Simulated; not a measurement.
# SiO2 (Fddd): further runs

Aim: see how the results for SiO2 move with the level of theory and the settings. Levels: RPBE, r2SCAN+D3(BJ), PBE. Tasks: relaxation of cell and atoms, single point.

Program: an electronic-structure code. These are calculated values, not measurements. Logs are shortened: lines on timing, memory, paths and dates and some standing lists are left out, and cuts for length are marked.

## (1) The structure

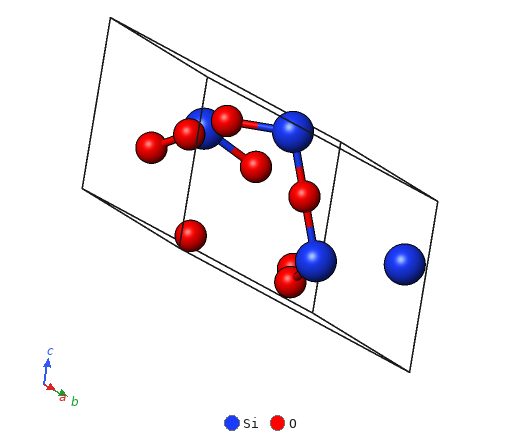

The structure, seen slightly off an axis (silicon blue, oxygen red).

The cell comes from a database or a generator and needn't be the stable form of this composition.

## (2) Relaxation of cell and atoms, RPBE

input.yaml

```yaml
crystal:
  lattice:
    - [0.0, 4.71625711, 7.3627753715]
    - [2.3595806657, 0.0, 7.3627753715]
    - [2.3595806657, 4.71625711, 0.0]
  atoms:
    - { symbol: Si, position: [0.93676892, 0.93676892, 0.56323108] }
    - { symbol: Si, position: [0.68676892, 0.68676892, 0.31323108] }
    - { symbol: Si, position: [0.31323108, 0.31323108, 0.68676892] }
    - { symbol: Si, position: [0.56323108, 0.56323108, 0.93676892] }
    - { symbol: O, position: [0.0634396, 0.4365604, 0.0634396] }
    - { symbol: O, position: [0.4365604, 0.0634396, 0.4365604] }
    - { symbol: O, position: [0.8134396, 0.1865604, 0.8134396] }
    - { symbol: O, position: [0.1865604, 0.8134396, 0.1865604] }
    - { symbol: O, position: [0.125, 0.625, 0.625] }
    - { symbol: O, position: [0.625, 0.625, 0.625] }
    - { symbol: O, position: [0.625, 0.625, 0.125] }
    - { symbol: O, position: [0.625, 0.125, 0.625] }
hamiltonian:
  xc: rpbe
  pseudopotentials: { kind: paw }
kpoints:
  mp_grid: { grid: [7, 7, 7] }
scf:
  occupations: { method: fermi_dirac, width: 0.05 }
output:
  forces: true
  stress: true
  eigenvalues: true
relax:
  f_tol: 0.01
  max_steps: 40
  cell: { stress_tol: 0.05 }
```

Potentials or basis: built-in PAW.

Run with:

```
$ dft run input.yaml --threads 4 --pin off --max-ram 11264MiB --backend cpu --events-out ev --progress --plain --runs-dir out
```

What it wrote:

```text
Warning: RAYON_NUM_THREADS=4 ignored (pool sized by the plan → 4); use --threads N
Engine: dft, aarch64-unknown-linux-gnu
Pseudopotentials: kind: paw
Pseudopotential: Si, paw, valence charge 4, recommended cutoff 420 eV (normal), Si.paw
Pseudopotential: O, paw, valence charge 6, recommended cutoff 420 eV (normal), O.paw
Functional definition: RPBE
  parameter kappa = 0.804
  parameter beta = 0.06672455060314922
  exchange = rpbe_x(kappa = kappa, mu = beta*pi^2/3)
  correlation = pbe_c(beta = beta)
Crystal: 12 atoms, lattice volume = 163.872 Å³
Basis set: ecut = 420 eV, 3169 PW (Γ), exchange–correlation on 120×108×72 points (8 copies of the dense FFT grid, shifted against one another)
Bands: 44, of which v1, the nominal top of the filled ones, is band 32 counted from 1 (31 counted from 0)
Symmetry: 8 space group operations
Space group: Fddd (ITA 70), of the structure as read, at distance tolerance 5.5e-5 Å
k-points: 64 of 343
Non-local potential: Si, projectors of the file, l = 0: 2, l = 1: 2, l = 2: 2
Non-local potential: O, projectors of the file, l = 0: 2, l = 1: 2, l = 2: 1
PAW form: soft (Blöchl's): semilocal exchange-correlation on the pseudo side does not see the compensation charge
PAW frozen core: Si, regenerated for the run's functional, and the local potential with it (the file was generated under x = pbe(κ = 0.804, μ = 0.2195149727645171), c = pbe(β = 0.06672455060314922))
PAW frozen core: O, regenerated for the run's functional, and the local potential with it (the file was generated under x = pbe(κ = 0.804, μ = 0.2195149727645171), c = pbe(β = 0.06672455060314922))
PAW one-centre angular grid: Si, 110 points (default); XC on 64 Gauss nodes
PAW one-centre angular grid: O, 110 points (default); XC on 64 Gauss nodes
Initial density: superposition of atomic densities (neutral atoms: chi_scale 0, normalization atom), corrected by the library's trained network
Initial wavefunctions: pseudopotential atomic-orbital guess
Functional: x = rpbe, c = pbe(β = 0.06672455060314922)
SCF iter   1: F=—  HF=-7122.514151 eV  |F-HF|=—  |Δ(HF+E_count)|=         —  Δρ=2.75e-3  dr2=9.06e-3  ethr=1.77e-3  ⟨swp⟩=6.7  Hψ=14732  notcnv=0  defer=123
preconditioner: auto → Resta (q_TF=auto, 2.333 Å⁻¹)  ε∞=2.8  [insulator: Δε(μ)=6.024 eV  Ē_g=17.073 eV  σ=0.050 eV  W_gap=1.00  n_scr=30 (ndim 8)  ℏωp=23.2 eV  f_vac=0.190  D(μ)=0.00/eV (n_scr^D=0)  ε∞_Penn≈2.8]
SCF iter   2: F=—  HF=-7122.516386 eV  |F-HF|=—  |Δ(HF+E_count)|=   2.23e-3  Δρ=1.53e-3  dr2=1.73e-3  ethr=1.42e-5  ⟨swp⟩=2.3  Hψ=5362  notcnv=0  defer=262
SCF iter   3: F=—  HF=-7122.517652 eV  |F-HF|=—  |Δ(HF+E_count)|=   1.27e-3  Δρ=3.80e-4  dr2=2.56e-4  ethr=2.70e-6  ⟨swp⟩=2.7  Hψ=4221  notcnv=0  defer=262
SCF iter   4: F=—  HF=-7122.517744 eV  |F-HF|=—  |Δ(HF+E_count)|=   9.24e-5  Δρ=9.04e-5  dr2=1.36e-5  ethr=4.00e-7  ⟨swp⟩=2.0  Hψ=4030  notcnv=0  defer=262
SCF iter   5: F=—  HF=-7122.517705 eV  |F-HF|=—  |Δ(HF+E_count)|=   3.90e-5  Δρ=5.71e-5  dr2=4.09e-6  ethr=2.12e-8  ⟨swp⟩=2.0  Hψ=4509  notcnv=0  defer=262
SCF iter   6: F=—  HF=-7122.517706 eV  |F-HF|=—  |Δ(HF+E_count)|=   3.67e-7  Δρ=1.29e-5  dr2=1.95e-7  ethr=6.38e-9  ⟨swp⟩=2.0  Hψ=4209  notcnv=0  defer=262
SCF iter   7: F=-7122.517706 eV  HF=-7122.517706 eV  |F-HF|=2.62e-8  |Δ(HF+E_count)|=   6.64e-8  Δρ=3.03e-6  dr2=7.85e-9  ethr=1.56e-10  ⟨swp⟩=12.3  Hψ=14039  notcnv=0
SCF 1 converged in 7 iterations: F = -7122.517706 eV  dr2 = 7.85e-9
relax step   1: F+E_penalty+E_count = -7122.51770563 eV  Δ(F+E_penalty+E_count) = +0.000e0 eV  max|allowed force component| = 5.374e-1 eV/Å  Δτ_max = 0.0000 Å  P = +8.047 GPa  Ω = 163.872 Å³  (7 SCF iters, dr2 threshold 1.00e-7 eV, accepted)
Crystal: 12 atoms, lattice volume = 167.404 Å³
Basis set: ecut = 420 eV, 3257 PW (Γ), exchange–correlation on 120×108×72 points (8 copies of the dense FFT grid, shifted against one another)
Initial density: handed on by an earlier stage of this run
Initial wavefunctions: those handed on with the density
iter 1 solved again at ethr=5.16e-5 eV; its pass at ethr=3.10e-3 eV (dr2=3.30e-2 eV) is discarded
SCF iter   1: F=—  HF=-7122.645666 eV  |F-HF|=—  |Δ(HF+E_count)|=         —  Δρ=4.62e-3  dr2=3.31e-2  ethr=5.16e-5  ⟨swp⟩=2.5  Hψ=12086  notcnv=0
preconditioner: auto → Resta (q_TF=auto, 2.324 Å⁻¹)  ε∞=2.9  [insulator: Δε(μ)=5.799 eV  Ē_g=16.809 eV  σ=0.050 eV  W_gap=1.00  n_scr=30 (ndim 8)  ℏωp=23.0 eV  f_vac=0.209  D(μ)=0.00/eV (n_scr^D=0)  ε∞_Penn≈2.9]
SCF iter   2: F=—  HF=-7122.635358 eV  |F-HF|=—  |Δ(HF+E_count)|=   1.03e-2  Δρ=1.44e-3  dr2=3.16e-3  ethr=5.16e-5  ⟨swp⟩=2.0  Hψ=5120  notcnv=0
SCF iter   3: F=—  HF=-7122.634441 eV  |F-HF|=—  |Δ(HF+E_count)|=   9.17e-4  Δρ=6.58e-4  dr2=9.15e-4  ethr=4.93e-6  ⟨swp⟩=1.1  Hψ=2977  notcnv=0
SCF iter   4: F=—  HF=-7122.634117 eV  |F-HF|=—  |Δ(HF+E_count)|=   3.24e-4  Δρ=1.12e-4  dr2=1.73e-5  ethr=1.43e-6  ⟨swp⟩=2.9  Hψ=5153  notcnv=0
SCF iter   5: F=-7122.634126 eV  HF=-7122.634126 eV  |F-HF|=5.37e-8  |Δ(HF+E_count)|=   8.92e-6  Δρ=2.64e-5  dr2=6.79e-7  ethr=1.87e-9  ⟨swp⟩=8.5  Hψ=17193  notcnv=0
SCF 2 converged in 5 iterations: F = -7122.634126 eV  dr2 = 6.79e-7
[... 66 lines left out ...]
SCF 8 converged in 5 iterations: F = -7122.697177 eV  dr2 = 1.23e-7
relax step   8: F+E_penalty+E_count = -7122.69717682 eV  Δ(F+E_penalty+E_count) = +8.005e-4 eV  max|allowed force component| = 7.974e-4 eV/Å  Δτ_max = 0.0024 Å  P = +0.013 GPa  Ω = 171.383 Å³  energy of the carried Pulay correction = -1.199e-3 eV  (5 SCF iters, dr2 threshold 2.38e-7 eV, accepted)
iter 1 solved again at ethr=8.00e-8 eV; its pass at ethr=3.10e-3 eV (dr2=5.12e-5 eV) is discarded
SCF iter   1: F=—  HF=-7122.697956 eV  |F-HF|=—  |Δ(HF+E_count)|=         —  Δρ=5.81e-5  dr2=3.15e-7  ethr=8.00e-8  ⟨swp⟩=3.9  Hψ=23341  notcnv=0
preconditioner: auto → Resta (q_TF=auto, 2.315 Å⁻¹)  ε∞=2.9  [insulator: Δε(μ)=5.664 eV  Ē_g=16.615 eV  σ=0.050 eV  W_gap=1.00  n_scr=30 (ndim 8)  ℏωp=22.7 eV  f_vac=0.206  D(μ)=0.00/eV (n_scr^D=0)  ε∞_Penn≈2.9]
SCF iter   2: F=—  HF=-7122.698190 eV  |F-HF|=—  |Δ(HF+E_count)|=   2.34e-4  Δρ=2.87e-5  dr2=5.29e-8  ethr=4.93e-10  ⟨swp⟩=2.1  Hψ=4867  notcnv=0
SCF iter   3: F=—  HF=-7122.698283 eV  |F-HF|=—  |Δ(HF+E_count)|=   9.25e-5  Δρ=1.04e-5  dr2=8.73e-9  ethr=8.26e-11  ⟨swp⟩=2.0  Hψ=4861  notcnv=0
SCF iter   4: F=—  HF=-7122.698297 eV  |F-HF|=—  |Δ(HF+E_count)|=   1.38e-5  Δρ=5.22e-7  dr2=3.86e-10  ethr=1.36e-11  ⟨swp⟩=2.0  Hψ=4864  notcnv=0
SCF iter   5: F=-7122.698297 eV  HF=-7122.698297 eV  |F-HF|=4.45e-9  |Δ(HF+E_count)|=   1.86e-9  Δρ=2.83e-7  dr2=9.80e-11  ethr=1.00e-12  ⟨swp⟩=7.5  Hψ=11055  notcnv=0
SCF 9 converged in 5 iterations: F = -7122.698297 eV  dr2 = 9.80e-11
relax step   9: F+E_penalty+E_count = -7122.69829666 eV  Δ(F+E_penalty+E_count) = -1.120e-3 eV  max|allowed force component| = 6.966e-4 eV/Å  Δτ_max = 0.0000 Å  P = +0.019 GPa  Ω = 171.383 Å³  stress off target by 2.28e-2 GPa  SCF on the basis re-selected at this cell (its energy is not comparable with the rows above)  (5 SCF iters)
basis re-selected at this cell: Δ(F+E_penalty+E_count) = -1.120e-3 eV, ΔP = +0.006 GPa vs the last step (what re-selecting the basis moved, of the pressure what is left beyond the Pulay correction that the steps carried, after the strain that the cell walked since its last selection, with what the two solves' SCF thresholds leave and, on support functions, any second-order correction that the steps lacked; it is no measure of the basis error at this ecutwfc). This SCF's stress stands 2.28e-2 GPa from its target on what of the cell is left free (relax.cell.stress_tol is 5.00e-2 GPa) and its largest allowed force component is 6.97e-4 eV/Å (relax.f_tol is 1.00e-2 eV/Å): within both
SCF converged after 5 iterations
Free energy (F): -7122.698297 eV
Harris-Foulkes:  -7122.698297 eV  (|F-HF|=4.45e-9)
Internal energy: -7122.698297 eV  (E = F + TS)
E sigma→0 (E₀):  -7122.698297 eV
Fermi energy:    4.501193 eV
--- Per-component energies (eV) ---
  E_band       = -333.663314
  E_kinetic    = 1605.913904
  E_local      = -4311.171345  (includes V_loc(G=0)·N_el)
  E_nonlocal   = 468.643996
  E_hartree    = 1574.827841
  E_xc         = -819.173473
  E_vxc        = -947.370855  (∫ρ·V_xc dr)
  E_paw        = -3346.274997  (= ΣΔE_a)
  E_vpaw       = -299.355445  (= ΣTr[D̂ρ^β])
  E_aug_tail   = 0.020486  (compensation charges beyond the density's cutoff)
  E_ewald      = -2295.221566
  E_core_change = -0.263143  (= ΣΔE_core)
  E_smearing   = -0.000000  (= −TS)
  E_closure    = -0.000000  (closes the sum)
  Σ components = -7122.698297   (vs F -7122.698297, Δ=0.00e0)
--- Forces (eV/Å), atoms counted from 1 ---
  atom   1  Si    -0.00000000    -0.00000000     0.00032506
  atom   2  Si     0.00000000     0.00000000     0.00032506
  atom   3  Si     0.00000000     0.00000000    -0.00032506
  atom   4  Si    -0.00000000    -0.00000000    -0.00032506
  atom   5  O      0.00000000    -0.00069664    -0.00000000
  atom   6  O      0.00000000     0.00069664    -0.00000000
  atom   7  O     -0.00000000    -0.00069664     0.00000000
  atom   8  O      0.00000000     0.00069664     0.00000000
  atom   9  O      0.00000000     0.00000000    -0.00000000
  atom  10  O      0.00000000    -0.00000000     0.00000000
  atom  11  O     -0.00000000     0.00000000     0.00000000
  atom  12  O      0.00000000     0.00000000     0.00000000
  max |Σ_I F_I| component: 4.34e-19 eV/Å
--- Stress (GPa, compression-positive) ---
        0.017401       0.000000      -0.000000
        0.000000       0.022816      -0.000000
       -0.000000      -0.000000       0.015924
  P = ⅓ Tr σ = 0.0187 GPa (0.187 kbar)
--- Band table (eV; the first three rows and the last of 64) ---
  k-point 0: bands = ["-17.6648", "-16.8034", "-16.7800", "-15.7979", "-15.7609", "-15.6633", "-15.6359", "-15.6267", "-7.8521", "-6.0703", "-5.1932", "-4.1586", "-4.0119", "-3.6349", "-3.4268", "-3.2236", "-1.3999", "-0.8721", "-0.8382", "-0.8316", "-0.6918", "-0.4974", "-0.4215", "-0.0875", "-0.0599", "0.0455", "0.4990", "0.8859", "0.9930", "1.1655", "1.5428", "1.5951", "7.2591", "9.8469", "9.9694", "10.1458", "10.3448", "11.3600", "11.6895", "11.7994", "12.5475", "12.9725", "13.4005", "13.5935"]
  k-point 1: bands = ["-17.6017", "-16.8881", "-16.6771", "-15.8484", "-15.7741", "-15.6835", "-15.6575", "-15.6494", "-7.6779", "-6.1660", "-5.2382", "-4.0937", "-3.9178", "-3.6370", "-3.5029", "-3.2451", "-1.4189", "-1.1556", "-0.8238", "-0.8032", "-0.5530", "-0.3867", "-0.3079", "-0.1706", "-0.0859", "-0.0052", "0.5839", "0.8587", "0.9418", "1.1823", "1.4618", "1.5343", "7.5912", "10.0225", "10.1192", "10.2396", "10.5239", "11.3226", "11.7440", "11.8261", "12.1599", "12.7276", "13.0887", "13.5635"]
  k-point 2: bands = ["-17.4301", "-16.9361", "-16.6016", "-16.0615", "-15.7836", "-15.7131", "-15.6872", "-15.6666", "-7.2696", "-6.2913", "-5.3498", "-4.1507", "-3.8611", "-3.5896", "-3.4833", "-3.2637", "-1.4544", "-1.3599", "-0.8589", "-0.7775", "-0.6741", "-0.4269", "-0.2543", "-0.1076", "-0.0447", "0.2284", "0.6175", "0.7843", "0.8859", "1.2005", "1.3378", "1.3934", "8.4085", "10.1402", "10.4582", "10.6910", "10.9720", "11.2303", "11.5845", "11.7948", "12.0782", "12.3481", "12.5172", "13.3961"]
  k-point 63: bands = ["-17.3955", "-17.3643", "-16.1326", "-16.0555", "-15.7826", "-15.7670", "-15.6450", "-15.6435", "-7.1915", "-7.0513", "-4.4451", "-4.1819", "-4.0225", "-3.7832", "-3.4249", "-3.4204", "-1.1959", "-1.1530", "-0.8897", "-0.8482", "-0.6154", "-0.5634", "-0.2000", "-0.1827", "-0.0378", "0.0559", "0.7218", "0.8324", "1.0248", "1.1164", "1.3332", "1.4238", "8.5488", "8.6176", "10.4358", "10.5215", "10.8951", "10.9472", "11.3779", "11.5783", "12.4663", "12.4804", "13.2631", "13.5231"]
--- Relaxed structure (7 steps of the walk, 7 accepted, 2 SCFs on fresh bases) ---
  F+E_penalty+E_count = -7122.69829666 eV   max|allowed force component| = 6.966e-4 eV/Å   (the final SCF, on the basis selected at the relaxed cell)
  cell:  # Å, volume = 171.3834 Å³
    - [-1.2100773906412166e-17, 4.789594072827423, 7.4696783102722915]
    - [2.3951806310807098, 8.573102254334172e-33, 7.4696783102722915]
    - [2.3951806310807098, 4.789594072827423, -3.877987675693556e-18]
  atoms:
    - { symbol: Si, position: [0.9367996480364857, 0.9367996480364855, 0.5632003519635144] }
    - { symbol: Si, position: [0.6867996480364857, 0.6867996480364855, 0.31320035196351437] }
    - { symbol: Si, position: [0.3132003519635145, 0.31320035196351437, 0.6867996480364855] }
    - { symbol: Si, position: [0.5632003519635145, 0.5632003519635143, 0.9367996480364856] }
    - { symbol: O, position: [0.06327912981075026, 0.43672087018924977, 0.06327912981075023] }
    - { symbol: O, position: [0.43672087018924977, 0.0632791298107502, 0.43672087018924977] }
    - { symbol: O, position: [0.8132791298107505, 0.1867208701892495, 0.8132791298107505] }
    - { symbol: O, position: [0.18672087018924988, 0.8132791298107501, 0.18672087018924977] }
    - { symbol: O, position: [0.12500000000000022, 0.6249999999999997, 0.6249999999999998] }
    - { symbol: O, position: [0.6250000000000003, 0.6249999999999997, 0.625] }
    - { symbol: O, position: [0.6250000000000002, 0.6249999999999998, 0.125] }
    - { symbol: O, position: [0.6250000000000002, 0.12499999999999972, 0.625] }
```

It took 71 s on 4 threads of Arm Neoverse V1, shared host; peak memory 0.78 GiB.

Results:

* Free energy: -7122.6983 eV
* Relaxed volume: 14.28 Å³/atom
* Relaxed cell: a = 8.873 Å, b = 7.844 Å, c = 5.355 Å, α = 82.15°, β = 61.13°, γ = 36.72°
* Space group after relaxing: Fddd (No. 70)
* Energy gained by relaxing: 15.0 meV/atom
* Ionic steps: 9
* Pressure after relaxing: 0.0 GPa
* Band gap on the k mesh: 5.66 eV, direct

Step by step:
```csv
step,energy change (eV),largest force (eV/Å),volume (Å³)
1,0.0000,0.5374,163.87
2,-0.1164,0.2984,167.40
3,-0.1519,0.0557,170.99
4,-0.1522,0.1238,170.92
5,-0.1525,0.0153,171.02
6,-0.1526,0.0008,170.98
7,-0.1803,0.0009,170.98
8,-0.1795,0.0008,171.38
9,-0.1806,0.0007,171.38
```

Final structure:
```xyz
12
Lattice="0.0000 4.7896 7.4697 2.3952 0.0000 7.4697 2.3952 4.7896 0.0000" Properties=species:S:1:pos:R:3 pbc="T T T"
Si    3.5928    7.1844   13.9952
Si    2.3952    4.7896   10.2603
Si    2.3952    4.7896    4.6790
Si    3.5928    7.1844    8.4139
O     1.1976    0.6062    3.7348
O     1.1976    4.1834    3.7348
O     2.3952    7.7906    7.4697
O     2.3952    1.7886    7.4697
O     2.9940    3.5922    5.6023
O     2.9940    5.9870    9.3371
O     1.7964    3.5922    9.3371
O     1.7964    5.9870    5.6023
```

Levels at points of the mesh, in eV from the valence-band top:
| k point | band 28 | band 29 | band 30 | band 31 | band 32 | band 33 | band 34 | band 35 | band 36 | band 37 |
| --- | --- | --- | --- | --- | --- | --- | --- | --- | --- | --- |
| (0.00, 0.00, 0.00) | -0.71 | -0.60 | -0.43 | -0.05 | 0.00 | 5.66 | 8.25 | 8.37 | 8.55 | 8.75 |

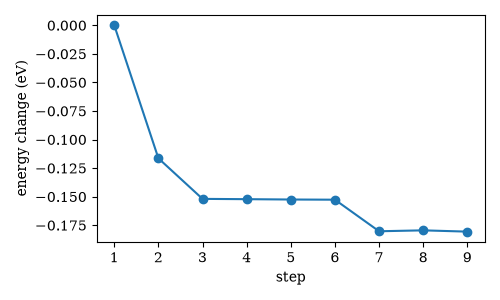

Energy along the run.

Caveat: odd divisions of the mesh miss points on the zone boundary, where band edges often lie, so the gap on the mesh can be too wide; the plane-wave basis is chosen anew once the cell has moved, so the energies of steps on either side of that aren't comparable; the pressure holds a Pulay correction of +0.5 GPa for the finite cutoff. Zero-point motion and thermal expansion aren't in these numbers.

(Part 1 of 2 ends here.)
